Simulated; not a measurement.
**Band-structure calculation, with input and output: WO2**

System: WO2 (P4₂/mnm, 6 atoms in the cell).
Method: DFT PBE+U, scalar-relativistic, plane waves, PAW, Ueff = 6.2 eV on W d, no spin polarisation.

The structure derives from an entry of the Crystallography Open Database. Figures and captions count atoms from 1; the log counts them from 0 in places.

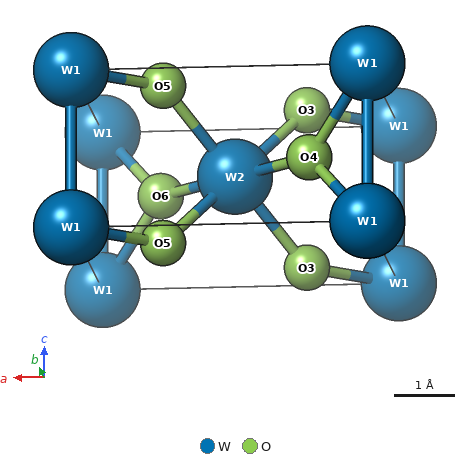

The structure as given in the input (ball-and-stick view of the cell of the calculation, seen at an oblique angle; atoms are numbered from 1 in the order of the input). Near neighbours in the crystal (not all of them lie inside the picture): W has 6 O at 1.98 to 2.06 Å and 2 W at 2.70 Å; O has 3 W at 1.98 to 2.06 Å.

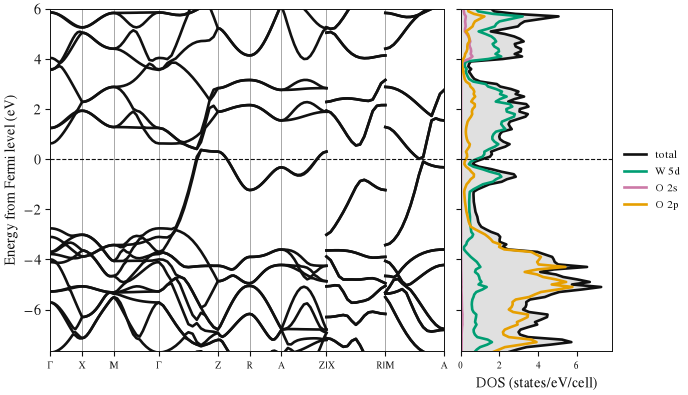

Band structure along Γ–X–M–Γ–Z–R–A–Z|X–R|M–A and density of states (projected on Löwdin-orthogonalised atomic shells), with energies from the Fermi level. Bands cross the Fermi level: a metal at this level of theory.

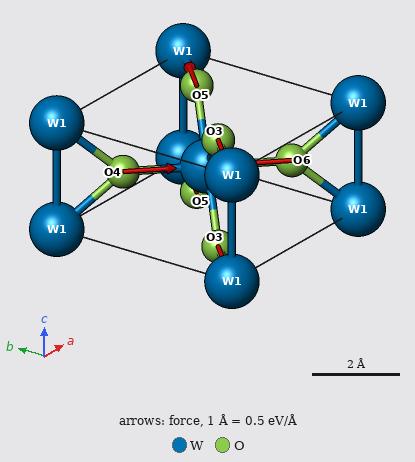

Forces on the atoms as red arrows (ball-and-stick view of the cell of the calculation, seen at an oblique angle; atoms are numbered from 1 in the order of the input). The largest act on all 4 O atoms (0.64 eV/Å). The geometry is not a stationary point of this energy.

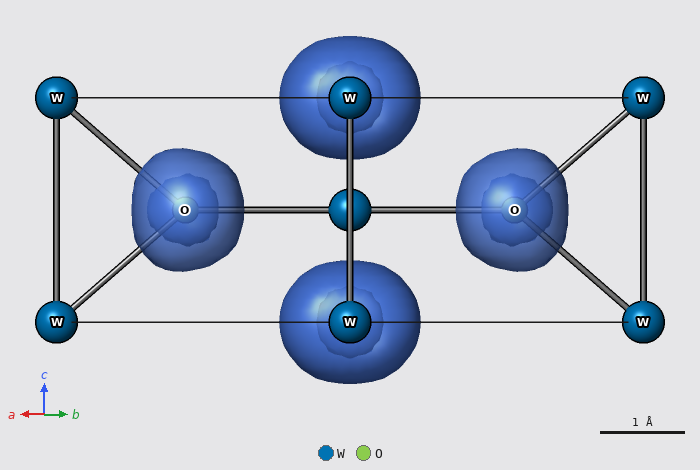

Isosurface of the ELF at 0.75 (blue), seen along [110]. Only the valence region is drawn (cores and ρ < 0.01 e/Å³ removed). Sticks mark near contacts. The outline is the cell set on symmetry axes. Along the contacts the grid gives the following. W–O (1.98 Å): the ELF peaks at about 0.85 in the valence shell of O, 0.6 Å from its nucleus, and drops to about 0.20 between the two atoms (a polar contact without a shared pair, in a metal). W–W (2.70 Å): the ELF is about 0.40 at the midpoint (no shared electron pair). The plotted fields are those of the smooth pseudo-waves, so they aren't physical inside the PAW spheres.

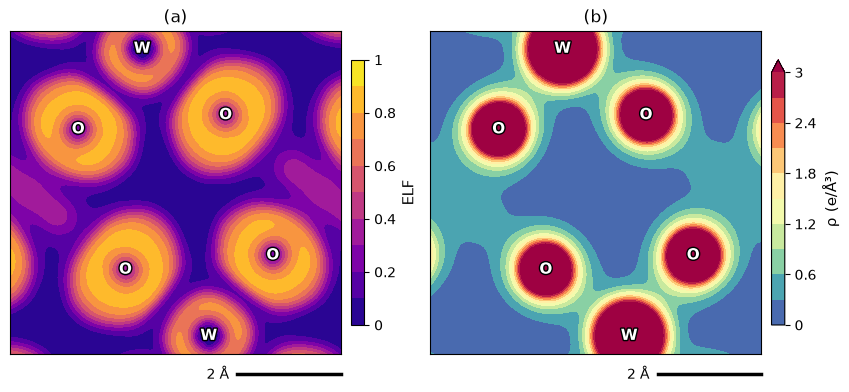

(a) ELF; (b) valence charge density (pseudo) on the (111) plane of the conventional cell. The section cuts through W and O sites. W–O (1.98 Å): ρ is about 0.88 e/Å³ halfway; the ELF peaks at about 0.85 in the valence shell of O, 0.6 Å from its nucleus, and drops to about 0.20 between the two atoms (no shared pair; the contact is polar). W–O (2.06 Å): ρ at the midpoint is about 0.71 e/Å³; the ELF is about 0.15 at the midpoint; a polar contact without a shared pair, in a metal. Away from the nuclei the density in this plane falls to 0.02 e/Å³ at its lowest. The strong features right at W lie inside the PAW spheres (semicore, d or f shells) and say nothing about bonding.

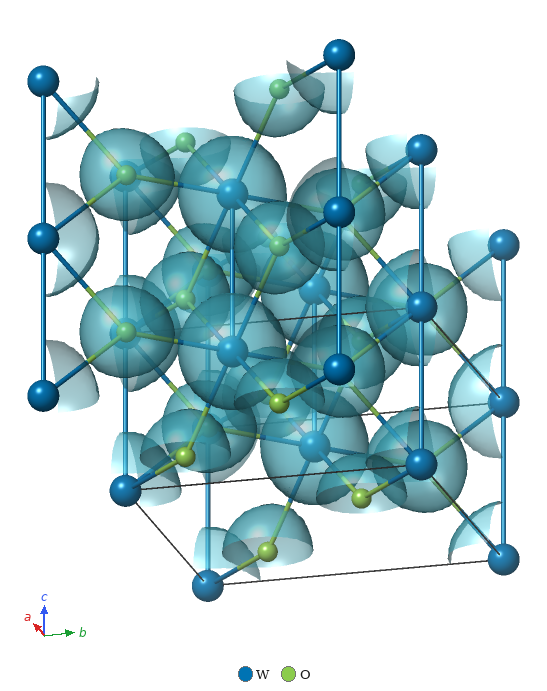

Isosurface of the valence electron density at 1 e/Å³ (cyan), seen at an oblique angle. Sticks mark near contacts. The outline is the cell set on symmetry axes. At this value the density breaks into separate islands; it holds about 70 % of the electrons treated as valence (semicore included). It is pinched off along the W–O (1.98 Å), W–W (2.70 Å) and W–O (2.06 Å) contacts. On the grid the lowest density along these lines, outside the cores, is 0.86 e/Å³ (W–O, 1.98 Å), 0.48 e/Å³ (W–W, 2.70 Å) and 0.7 e/Å³ (W–O, 2.06 Å).

The input that produced these results follows, with the program's output.

## The input
```yaml
crystal:
  lattice:
    - [4.9966657511, 0.0, 0.0]
    - [0.0, 4.9966657511, 0.0]
    - [0.0, 0.0, 2.7000042461]
  atoms:
    - { symbol: W, position: [0.0, 0.0, 0.0] }
    - { symbol: W, position: [0.5, 0.5, 0.5] }
    - { symbol: O, position: [0.2804463552, 0.2804463552, 0.0] }
    - { symbol: O, position: [0.2195536448, 0.7804463552, 0.5] }
    - { symbol: O, position: [0.7195536448, 0.7195536448, 0.0] }
    - { symbol: O, position: [0.7804463552, 0.2195536448, 0.5] }
basis:
  ecutwfc: 420
kpoints:
  mp_grid: { grid: [8, 8, 14] }
  band_path:
    path:
      - [[0.0, 0.0, 0.0], [0.0, 0.5, 0.0], [0.5, 0.5, 0.0], [0.0, 0.0, 0.0], [0.0, 0.0, 0.5], [0.0, 0.5, 0.5], [0.5, 0.5, 0.5], [0.0, 0.0, 0.5]]
      - [[0.0, 0.5, 0.0], [0.0, 0.5, 0.5]]
      - [[0.5, 0.5, 0.0], [0.5, 0.5, 0.5]]
    npoints: 14
hamiltonian:
  xc: pbe
  hubbard: { sites: [{ species: W, l: d, u_eff: 6.2 }] }
scf:
  occupations: { method: gaussian, width: 0.1 }
  n_extra_bands: 15
output:
  forces: true
  stress: true
  eigenvalues: true
  populations: true
  dos: { projected: true, de: 0.02, nscf_kmesh: { grid: [12, 12, 21] } }
  bader: true
  write_density: true
  write_potential: true
  elf: true
  volumetric_format: npy
```

Run as:
```bash
dft run input.yaml --threads 1 --pin off --max-ram 2560MiB --backend cpu --events-out ev --progress --plain --runs-dir out
```

## Log
```
W: projections on atomic orbitals take those of the free atom [Kr 4d10 4f14] 5s2 5p6 5d4 6s2, of charge +0.00 (hamiltonian.pseudopotentials.projection_atoms); the dataset's partial waves leave at most 6.5e-5 of an orbital's norm unspanned inside its sphere
O: projections on atomic orbitals take those of the free atom [He] 2s2 2p4, of charge +0.00 (hamiltonian.pseudopotentials.projection_atoms); the dataset's partial waves leave at most 1.9e-8 of an orbital's norm unspanned inside its sphere
scf.n_extra_bands = 15 over 26 filled bands (N_el = 52.0): the run solves 41 bands
Engine: dft, aarch64-unknown-linux-gnu
Pseudopotentials: kind: paw
Pseudopotential: W, paw, valence charge 14, recommended cutoff 420 eV (normal), W.paw
Pseudopotential: O, paw, valence charge 6, recommended cutoff 420 eV (normal), O.paw
Functional definition: PBE
  parameter kappa = 0.804
  parameter beta = 0.06672455060314922
  exchange = pbe_x(kappa = kappa, mu = beta*pi^2/3)
  correlation = pbe_c(beta = beta)
Crystal: 6 atoms, lattice volume = 67.410 Å³
Basis set: ecut = 420 eV, 1333 PW (Γ), exchange–correlation on 72×72×40 points (8 copies of the dense FFT grid, shifted against one another)
Bands: 41, of which v1, the nominal top of the filled ones, is band 26 counted from 1 (25 counted from 0)
Symmetry: 16 space group operations
Space group: P42/mnm (ITA 136), of the structure as read, at distance tolerance 4.1e-5 Å
k-points: 120 of 896
Non-local potential: W, projectors of the file, l = 0: 3, l = 1: 2, l = 2: 2, l = 3: 1
Non-local potential: O, projectors of the file, l = 0: 2, l = 1: 2, l = 2: 1
PAW form: soft (Blöchl's): semilocal exchange-correlation on the pseudo side does not see the compensation charge
PAW one-centre angular grid: W, 590 points (default); XC on 64 Gauss nodes
PAW one-centre angular grid: O, 110 points (default); XC on 64 Gauss nodes
Initial density: superposition of atomic densities (chi_scale 0.1, normalization cell, long waves of neutral atoms under a Hubbard term (reshape's long-wave potential 0.00 eV rms, cloud 2.28 Å wide))
Initial wavefunctions: pseudopotential atomic-orbital guess
Functional: x = pbe(κ = 0.804, μ = 0.2195149727645171), c = pbe(β = 0.06672455060314922)
SCF iter   1: F=—  HF=-23026.857190 eV  |F-HF|=—  |Δ(HF+E_count)|=         —  Δρ=9.99e-2  dr2=6.16e0  ethr=3.10e-3  ⟨swp⟩=5.7  Hψ=21527  notcnv=0  defer=167
preconditioner: auto → Kerker (q_TF=auto, 2.613 Å⁻¹)  [metal: Δε(μ)=0.011 eV  Ē_g=16.034 eV  σ=0.100 eV  W_gap=0.06  n_scr=14 (ndim 8)  ℏωp=27.1 eV  f_vac=0.000  D(μ)=1.77/eV (n_scr^D=8)]
SCF iter   2: F=—  HF=-23026.153989 eV  |F-HF|=—  |Δ(HF+E_count)|=   7.03e-1  Δρ=4.25e-2  dr2=6.56e-1  ethr=3.10e-3  ⟨swp⟩=2.0  Hψ=8825  notcnv=0  defer=961
SCF iter   3: F=—  HF=-23026.446473 eV  |F-HF|=—  |Δ(HF+E_count)|=   2.92e-1  Δρ=2.30e-2  dr2=2.59e-1  ethr=1.26e-3  ⟨swp⟩=2.0  Hψ=6628  notcnv=0  defer=973
SCF iter   4: F=—  HF=-23026.572030 eV  |F-HF|=—  |Δ(HF+E_count)|=   1.26e-1  Δρ=5.02e-3  dr2=1.64e-2  ethr=4.98e-4  ⟨swp⟩=2.7  Hψ=7448  notcnv=0  defer=974
SCF iter   5: F=—  HF=-23026.578285 eV  |F-HF|=—  |Δ(HF+E_count)|=   6.25e-3  Δρ=1.77e-3  dr2=3.82e-3  ethr=3.15e-5  ⟨swp⟩=2.3  Hψ=6675  notcnv=0  defer=972
SCF iter   6: F=—  HF=-23026.579750 eV  |F-HF|=—  |Δ(HF+E_count)|=   1.47e-3  Δρ=5.33e-4  dr2=2.42e-4  ethr=7.35e-6  ⟨swp⟩=2.1  Hψ=5700  notcnv=0  defer=972
SCF iter   7: F=—  HF=-23026.580014 eV  |F-HF|=—  |Δ(HF+E_count)|=   2.64e-4  Δρ=1.37e-4  dr2=1.45e-5  ethr=4.66e-7  ⟨swp⟩=2.0  Hψ=5851  notcnv=0  defer=972
SCF iter   8: F=—  HF=-23026.580024 eV  |F-HF|=—  |Δ(HF+E_count)|=   1.02e-5  Δρ=2.49e-5  dr2=3.06e-7  ethr=2.80e-8  ⟨swp⟩=2.0  Hψ=6142  notcnv=0  defer=972
SCF iter   9: F=-23026.580025 eV  HF=-23026.580025 eV  |F-HF|=5.22e-9  |Δ(HF+E_count)|=   3.09e-7  Δρ=7.58e-6  dr2=2.42e-8  ethr=1.92e-10  ⟨swp⟩=15.8  Hψ=38402  notcnv=0
SCF 1 converged in 9 iterations: F = -23026.580025 eV  dr2 = 2.42e-8
  greatest PAW one-centre occupation: 1.000 electrons in one spin orbital (limit 2), on the W atom at site 1 (counted from 0), in its partial waves of l = 0
NSCF: frozen V_eff on 129 k-points
NSCF: frozen V_eff on 308 k-points
SCF converged after 9 iterations
Free energy (F): -23026.580025 eV
Harris-Foulkes:  -23026.580025 eV  (|F-HF|=5.22e-9)
Internal energy: -23026.573768 eV  (E = F + TS)
E sigma→0 (E₀):  -23026.576896 eV
Entropy (-TS):   -0.006257 eV (-1.043 meV/atom)
Fermi energy:    14.291527 eV
--- Per-component energies (eV) ---
  E_band       = -351.760805
  E_kinetic    = 1601.938678
  E_local      = -3153.637716  (includes V_loc(G=0)·N_el)
  E_nonlocal   = 191.090328
  E_hartree    = 1125.622566
  E_xc         = -826.614058
  E_vxc        = -851.006474  (∫ρ·V_xc dr)
  E_hubbard    = 13.244553  (on-site DFT+U / exact-exchange correction)
  E_vhub       = 1.359972  (the Hubbard potential's part of the band-sum identity)
  E_paw        = -17757.381435  (= ΣΔE_a)
  E_vpaw       = -392.761394  (= ΣTr[D̂ρ^β])
  E_aug_tail   = 0.009897  (compensation charges beyond the density's cutoff)
  E_ewald      = -4220.846581
  E_smearing   = -0.006257  (= −TS)
  E_closure    = 0.000000  (closes the sum)
  Σ components = -23026.580025   (vs F -23026.580025, Δ=0.00e0)
--- Forces (eV/Å), atoms counted from 1 ---
  atom   1  W      0.00000000    -0.00000000     0.00000000
  atom   2  W     -0.00000000     0.00000000     0.00000000
  atom   3  O     -0.45420886    -0.45420886     0.00000000
  atom   4  O      0.45420886    -0.45420886     0.00000000
  atom   5  O      0.45420886     0.45420886     0.00000000
  atom   6  O     -0.45420886     0.45420886     0.00000000
  max |Σ_I F_I| component: 1.67e-16 eV/Å
--- Stress (GPa, compression-positive) ---
        4.185358       0.000000       0.000000
        0.000000       4.185358       0.000000
        0.000000       0.000000       6.051652
  P = ⅓ Tr σ = 4.8075 GPa (48.075 kbar)
--- Band table (eV; the first three rows and the last of 120) ---
  k-point 0: bands = ["-61.7477", "-61.7474", "-26.2922", "-26.2922", "-26.0261", "-26.0261", "-25.2047", "-25.1875", "-6.9028", "-5.6795", "-5.0267", "-5.0267", "4.3423", "5.2687", "6.5752", "8.5738", "8.5738", "9.0118", "9.0118", "10.1836", "10.2937", "10.5054", "10.5880", "10.5880", "11.1912", "11.5327", "14.9204", "15.5376", "15.5376", "17.8555", "17.8786", "18.3355", "20.1494", "20.1494", "22.3100", "22.4880", "22.4880", "25.0765", "25.4661", "25.6980", "29.2233"]
  k-point 1: bands = ["-61.7436", "-61.7432", "-26.2860", "-26.2860", "-26.0175", "-26.0175", "-25.2620", "-25.2455", "-6.8359", "-5.6383", "-5.0299", "-5.0299", "4.5003", "5.3885", "6.6434", "8.2140", "8.2140", "9.2811", "9.2811", "9.6924", "10.2059", "10.5146", "10.5146", "10.9296", "11.1688", "11.5202", "14.9166", "15.3998", "15.3998", "18.0050", "18.1277", "18.2876", "20.1105", "20.1105", "22.2860", "22.8812", "22.8812", "25.1434", "25.4572", "25.7196", "29.2651"]
  k-point 2: bands = ["-61.7324", "-61.7316", "-26.2689", "-26.2689", "-25.9932", "-25.9932", "-25.4199", "-25.4052", "-6.6459", "-5.5248", "-5.0429", "-5.0429", "4.9370", "5.7090", "6.8459", "7.7010", "7.7010", "8.9408", "9.5489", "9.5489", "9.6904", "10.2744", "10.2744", "11.4652", "11.5024", "11.5736", "14.9188", "15.1237", "15.1237", "18.1427", "18.3119", "18.8160", "20.0524", "20.0524", "22.2092", "23.8745", "23.8745", "25.3268", "25.3983", "25.7872", "29.2989"]
  k-point 119: bands = ["-61.6783", "-61.6783", "-26.2626", "-26.2626", "-26.1725", "-26.1725", "-25.8529", "-25.8529", "-5.2466", "-5.2466", "-5.0839", "-5.0839", "6.1242", "6.1242", "6.5176", "6.5176", "7.4819", "7.4819", "7.5145", "7.5145", "10.0713", "10.0713", "10.6888", "10.6888", "13.9690", "13.9690", "15.8365", "15.8365", "17.0573", "17.0573", "20.4085", "20.4085", "20.6292", "20.6292", "22.7294", "22.7294", "23.1184", "23.1184", "26.9489", "26.9489", "27.8787"]
Occupation matrices written to [file]
--- Löwdin populations: 6 sites ---
  site symbol       q [e]
     0      W     12.5032
     1      W     12.5032
     2      O      6.6894
     3      O      6.6894
     4      O      6.6894
     5      O      6.6894
  spilling = 0.004538 (of n_electrons = 52.000000)
--- Bader charges: 6 sites ---
  site symbol  charge [e]  shift [e]
     0      W      2.3683     0.0005
     1      W      2.3683     0.0005
     2      O     -1.1841     0.0002
     3      O     -1.1841     0.0002
     4      O     -1.1841     0.0002
     5      O     -1.1841     0.0002
  estimated error of the sums over rays = 4.3e-4 e
```

## File bader_charges.tsv
```
# site	symbol	x_ang	y_ang	z_ang	partial_charge_e	electrons	volume_ang3	relative_density_drop	shared_charge_e	partial_wave_shift_e
# quadrature_error_electrons = 4.3e-4
0	W	0.0000	0.0000	0.0000	2.36825	71.63175	10.55	-	2.36825	0.00048
1	W	2.4983	2.4983	1.3500	2.36825	71.63175	10.55	-	2.36825	0.00048
2	O	1.4013	1.4013	0.0000	-1.18412	9.18412	11.58	-	-1.18412	0.00024
3	O	1.0970	3.8996	1.3500	-1.18413	9.18413	11.58	-	-1.18413	0.00024
4	O	3.5954	3.5954	0.0000	-1.18413	9.18413	11.58	-	-1.18413	0.00024
5	O	3.8996	1.0970	1.3500	-1.18413	9.18413	11.58	-	-1.18413	0.00024
```

## File populations.tsv
```
# site	symbol	l	j	q
# orbitals = lowdin
# n_electrons = 52.000000
# spilling = 0.004538
# projection_atom_W: [Kr 4d10 4f14] 5s2 5p6 5d4 6s2
# projection_atom_O: [He] 2s2 2p4
0	W	0_5S	-	1.973664
0	W	0_6S	-	0.479888
0	W	1_5P	-	5.987710
0	W	2_5D	-	4.061972
1	W	0_5S	-	1.973664
1	W	0_6S	-	0.479888
1	W	1_5P	-	5.987710
1	W	2_5D	-	4.061972
2	O	0_2S	-	1.732379
2	O	1_2P	-	4.957016
3	O	0_2S	-	1.732379
3	O	1_2P	-	4.957016
4	O	0_2S	-	1.732379
4	O	1_2P	-	4.957016
5	O	0_2S	-	1.732379
5	O	1_2P	-	4.957016
```

## Results in brief

- outcome: converged
- space group (tolerance 0.01 Å): P4₂/mnm (136)
- electrons treated: 52
- free energy: −23026.5800 eV
- Fermi energy: 14.292 eV
- gap on the k-point mesh: none (metallic)
- pressure: 4.81 GPa
- largest force (length of the vector): 0.642 eV/Å
- hardware: 1 thread of Arm Neoverse V1, 24 GiB of memory available, shared host
- wall time: 2.3 min
- peak memory: 0.99 GiB

## Remarks

Spin–orbit coupling is left out, which matters for W.
